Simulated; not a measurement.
Single-point calculation of NbAgO3

System: NbAgO3 (5 atoms in the cell).
Method: DFT PBE, scalar-relativistic, plane waves, PAW, no spin polarisation.

The structure derives from a Materials Project entry. It belongs to a series of runs on one base structure; here: input drawn at random.

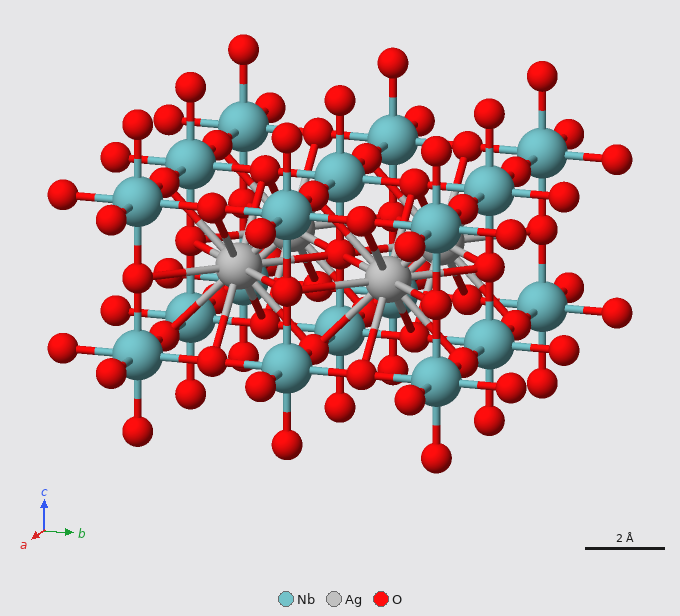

*The structure (ball-and-stick view of the cell of the calculation, repeated 2 × 2 × 1, seen slightly off an axis; bonded neighbours outside the cell are drawn too).*

**The input**
```yaml
crystal:
  lattice:
    - [4.023986, 0.0, 0.0]
    - [0.0, 4.023986, 0.0]
    - [0.0, 0.0, 4.023986]
  atoms:
    - { symbol: Nb, position: [0.0, 0.0, 0.0] }
    - { symbol: Ag, position: [0.5, 0.5, 0.5] }
    - { symbol: O, position: [0.5, 0.0, 0.0] }
    - { symbol: O, position: [0.0, 0.5, 0.0] }
    - { symbol: O, position: [0.0, 0.0, 0.5] }
basis:
  ecutwfc: 420
kpoints:
  mp_grid: { grid: [4, 4, 4] }
hamiltonian:
  xc: pbe
scf:
  occupations: { method: gaussian, width: 0.1 }
  mixing: { algorithm: broyden, beta: 0.11, preconditioner: kerker_dos }
  max_iter: 80
  convergence: { dr2_threshold: "1e-5 eV" }
output:
  forces: true
  stress: true
  eigenvalues: true
```

Launch command:
```bash
dft run input.yaml --threads 1 --pin off --max-ram 1331MiB --backend cpu --events-out ev --progress --plain --runs-dir out
```

**The program's output**
```
Warning: scf.convergence.dr2_threshold = 1e-5 eV is looser than this run's default, which is 1e-7 eV or tighter. The error in the forces grows as the threshold's square root, so leave the key out unless less accurate forces are enough
Warning: output.stress: scf.convergence.dr2_threshold = 1e-5 eV is looser than the 5e-10 eV advised for a printed stress (1e-10 eV for each atom of the cell: 5). What an SCF threshold leaves in a stress goes as its square root, and in the free energy as the threshold itself, and one threshold admits the most on a small cell: of the crystals measured, under no hybrid functional and no lock of the moments, on runs that ended without the residual-converged pass, on stresses that held no estimate of that error, the worst erred by over 100 MPa in a component at 1e-7 eV an atom and by under 5 at 1e-10. Set scf.convergence.dr2_threshold to 5e-10 eV or tighter. The threshold is an SCF's pass mark: one that does not reach it within its budget of iterations ends unconverged, or closes short of it on a stop that the run arms, and scf.convergence.dr2_threshold's page says what that costs each kind of run
Engine: dft, x86_64-unknown-linux-gnu
Pseudopotentials: kind: paw
Pseudopotential: Nb, paw, valence charge 13, recommended cutoff 420 eV (normal), Nb.paw
Pseudopotential: Ag, paw, valence charge 19, recommended cutoff 420 eV (normal), Ag.paw
Pseudopotential: O, paw, valence charge 6, recommended cutoff 420 eV (normal), O.paw
Functional definition: PBE
  parameter kappa = 0.804
  parameter beta = 0.06672455060314922
  exchange = pbe_x(kappa = kappa, mu = beta*pi^2/3)
  correlation = pbe_c(beta = beta)
Crystal: 5 atoms, lattice volume = 65.158 Å³
Basis set: ecut = 420 eV, 1309 PW (Γ), exchange–correlation on 54×54×54 points (8 copies of the dense FFT grid, shifted against one another)
Bands: 30, of which v1, the nominal top of the filled ones, is band 25 counted from 1 (24 counted from 0)
Symmetry: 48 space group operations
Space group: Pm-3m (ITA 221), of the structure as read, at distance tolerance 4.0e-5 Å
k-points: 10 of 64
Non-local potential: Nb, projectors of the file, l = 0: 3, l = 1: 2, l = 2: 2, l = 3: 1
Non-local potential: Ag, projectors of the file, l = 0: 3, l = 1: 2, l = 2: 2, l = 3: 1
Non-local potential: O, projectors of the file, l = 0: 2, l = 1: 2, l = 2: 1
PAW form: soft (Blöchl's): semilocal exchange-correlation on the pseudo side does not see the compensation charge
PAW one-centre angular grid: Nb, 590 points (default); XC on 64 Gauss nodes
PAW one-centre angular grid: Ag, 590 points (default); XC on 64 Gauss nodes
PAW one-centre angular grid: O, 110 points (default); XC on 64 Gauss nodes
Initial density: superposition of atomic densities (neutral atoms: chi_scale 0, normalization atom), corrected by the library's trained network
Initial wavefunctions: pseudopotential atomic-orbital guess
Functional: x = pbe(κ = 0.804, μ = 0.2195149727645171), c = pbe(β = 0.06672455060314922)
SCF iter   1: F=—  HF=-13846.760867 eV  |F-HF|=—  |Δ(HF+E_count)|=         —  Δρ=2.82e-3  dr2=6.42e-3  ethr=1.77e-3  ⟨swp⟩=5.8  Hψ=1129  notcnv=0
SCF iter   2: F=—  HF=-13846.760661 eV  |F-HF|=—  |Δ(HF+E_count)|=   2.06e-4  Δρ=1.70e-3  dr2=2.05e-3  ethr=1.28e-5  ⟨swp⟩=2.0  Hψ=446  notcnv=0  κ⁻¹=1.0e0(r=1)
SCF iter   3: F=—  HF=-13846.760316 eV  |F-HF|=—  |Δ(HF+E_count)|=   3.45e-4  Δρ=9.10e-4  dr2=1.68e-4  ethr=4.10e-6  ⟨swp⟩=2.4  Hψ=426  notcnv=0  κ⁻¹=3.5e-3(r=2)
SCF iter   4: F=—  HF=-13846.760360 eV  |F-HF|=—  |Δ(HF+E_count)|=   4.46e-5  Δρ=5.76e-4  dr2=4.24e-5  ethr=3.36e-7  ⟨swp⟩=2.0  Hψ=390  notcnv=0  κ⁻¹=7.1e-4(r=3)
SCF iter   5: F=—  HF=-13846.760390 eV  |F-HF|=—  |Δ(HF+E_count)|=   2.93e-5  Δρ=3.68e-4  dr2=1.76e-5  ethr=8.49e-8  ⟨swp⟩=2.2  Hψ=382  notcnv=0  κ⁻¹=2.5e-4(r=4)
SCF iter   6: F=-13846.760412 eV  HF=-13846.760411 eV  |F-HF|=9.34e-7  |Δ(HF+E_count)|=   2.12e-5  Δρ=8.69e-5  dr2=1.91e-6  ethr=2.00e-8  ⟨swp⟩=7.0  Hψ=1218  notcnv=0
SCF 1 converged in 6 iterations: F = -13846.760412 eV  dr2 = 1.91e-6
  greatest PAW one-centre occupation: 1.000 electrons in one spin orbital (limit 2), on the Ag atom at site 1 (counted from 0), in its partial waves of l = 0
```

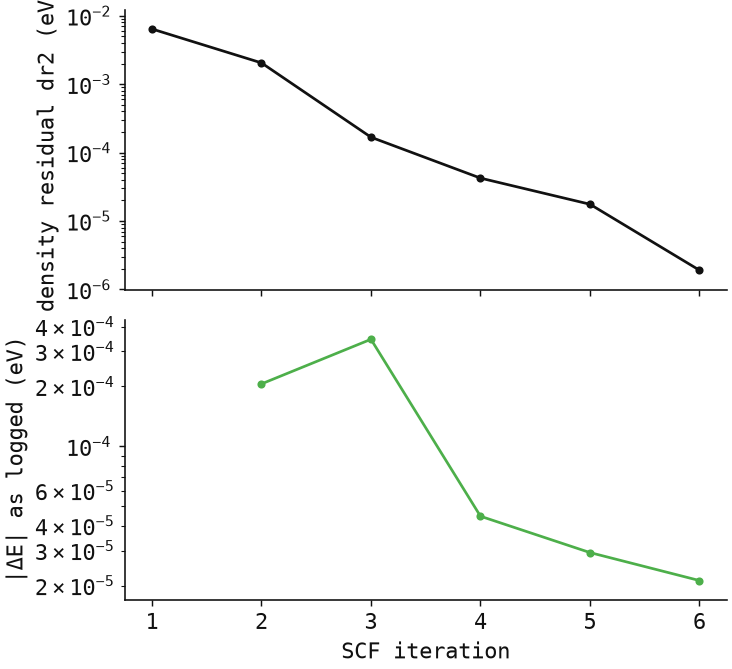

*Convergence of the self-consistent field: density residual dr2 and size of the energy change against the SCF iteration.*

The residual falls at every step.

```
SCF converged after 6 iterations
Stability not checked: this state was not tested for a lower state beside it, because the mixer in use, unlike msr1, does not test its closes by its own steps (another_mixer; see scf.mixing.algorithm and scf.lower_state_search)
Free energy (F): -13846.760412 eV
Harris-Foulkes:  -13846.760411 eV  (|F-HF|=9.34e-7)
Internal energy: -13846.760412 eV  (E = F + TS)
E sigma→0 (E₀):  -13846.760412 eV
Fermi energy:    10.663097 eV
--- Per-component energies (eV) ---
  E_band       = -458.056109
  E_kinetic    = 1442.174554
  E_local      = -4383.672386  (includes V_loc(G=0)·N_el)
  E_nonlocal   = 342.204222
  E_hartree    = 1747.876617
  E_xc         = -578.160773
  E_vxc        = -725.188306  (∫ρ·V_xc dr)
  E_paw        = -7451.159793  (= ΣΔE_a)
  E_vpaw       = -629.254502  (= ΣTr[D̂ρ^β])
  E_aug_tail   = 0.007493  (compensation charges beyond the density's cutoff)
  E_ewald      = -4966.030346
  E_smearing   = -0.000000  (= −TS)
  E_closure    = 0.000000  (closes the sum)
  Σ components = -13846.760412   (vs F -13846.760412, Δ=0.00e0)
--- Forces (eV/Å), atoms counted from 1 ---
  atom   1  Nb    -0.00000000     0.00000000    -0.00000000
  atom   2  Ag     0.00000000     0.00000000     0.00000000
  atom   3  O      0.00000000    -0.00000000    -0.00000000
  atom   4  O      0.00000000     0.00000000    -0.00000000
  atom   5  O      0.00000000     0.00000000    -0.00000000
  max |Σ_I F_I| component: 7.97e-29 eV/Å
--- Stress (GPa, compression-positive) ---
       -4.264744       0.000000       0.000000
       -0.000000      -4.264744       0.000000
       -0.000000       0.000000      -4.264744
  P = ⅓ Tr σ = -4.2647 GPa (-42.647 kbar)
--- Band table (eV; the first three rows and the last of 10) ---
  k-point 0: bands = ["-79.0178", "-45.3380", "-42.5641", "-42.5641", "-42.5641", "-21.3821", "-21.3821", "-21.3821", "-7.5404", "-7.0043", "-7.0043", "7.1377", "7.1377", "7.1377", "8.3029", "8.3029", "8.3827", "8.3827", "8.3827", "8.6642", "8.6642", "8.6642", "8.9022", "8.9022", "8.9022", "11.4861", "11.4861", "11.4861", "11.7066", "14.8747"]
  k-point 1: bands = ["-79.0178", "-45.3371", "-42.5645", "-42.5640", "-42.5640", "-21.4437", "-21.3800", "-21.3800", "-7.3892", "-6.9922", "-6.6465", "5.9691", "6.9734", "6.9734", "7.4690", "7.5392", "7.5392", "7.5771", "8.4350", "8.4414", "8.6178", "8.6178", "9.3613", "9.3733", "9.3733", "11.4178", "12.7030", "12.7030", "12.9494", "14.8824"]
  k-point 2: bands = ["-79.0178", "-45.3362", "-42.5649", "-42.5640", "-42.5640", "-21.5040", "-21.3779", "-21.3779", "-7.3177", "-6.9801", "-6.1431", "4.6101", "6.8498", "6.9342", "6.9342", "6.9458", "6.9458", "7.2107", "8.4899", "8.5206", "8.5206", "8.5824", "9.6975", "9.7615", "9.7615", "11.3470", "13.7582", "13.7582", "14.8138", "14.8896"]
  k-point 9: bands = ["-79.0178", "-45.3326", "-42.5649", "-42.5649", "-42.5649", "-21.4944", "-21.4944", "-21.4944", "-6.0877", "-6.0877", "-6.0877", "4.4236", "4.4236", "5.1836", "5.1836", "5.1836", "5.2487", "8.4660", "8.4660", "8.4660", "8.6706", "8.6706", "9.6882", "9.6882", "9.6882", "13.4225", "14.8267", "14.8267", "14.8267", "20.1101"]
```

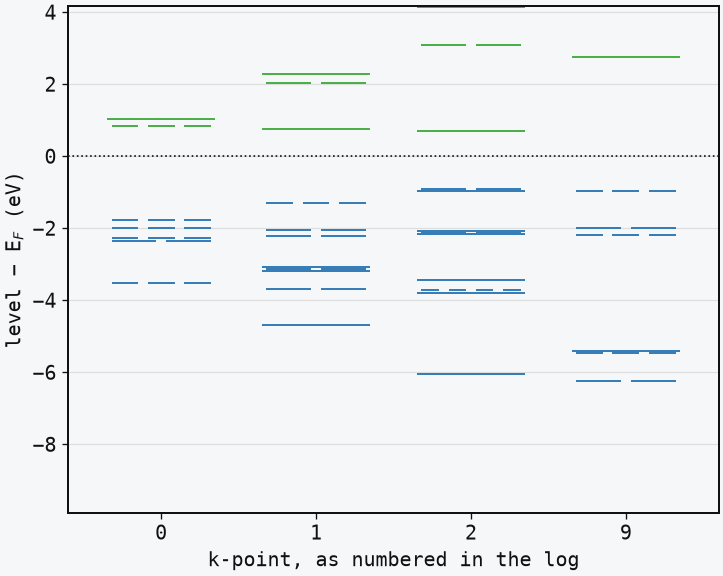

*Kohn–Sham levels near the Fermi level (dotted) at the few k-points that the log prints; levels within 0.02 eV of each other stand side by side.*

Among these points the highest filled and lowest empty levels are 1.59 eV apart; the gap on the full mesh, 1.37 eV, has an edge at a point that isn't printed.

**Key numbers**

| quantity | value |
| --- | --- |
| outcome | converged |
| space group (tolerance 0.01 Å) | Pm-3m (221) |
| electrons treated | 50 |
| free energy | −13846.7604 eV |
| Fermi energy | 10.663 eV |
| gap on the k-point mesh | 1.37 eV |
| pressure | −4.26 GPa |
| largest force (length of the vector) | under 0.001 eV/Å |
| hardware | 1 thread of an x86-64 CPU, shared host |
| wall time | 3 s |
| peak memory | 0.33 GiB |

**Remarks**

Warnings of the run: the SCF threshold is loose for the printed forces; the SCF threshold is looser than advised for the printed stress.
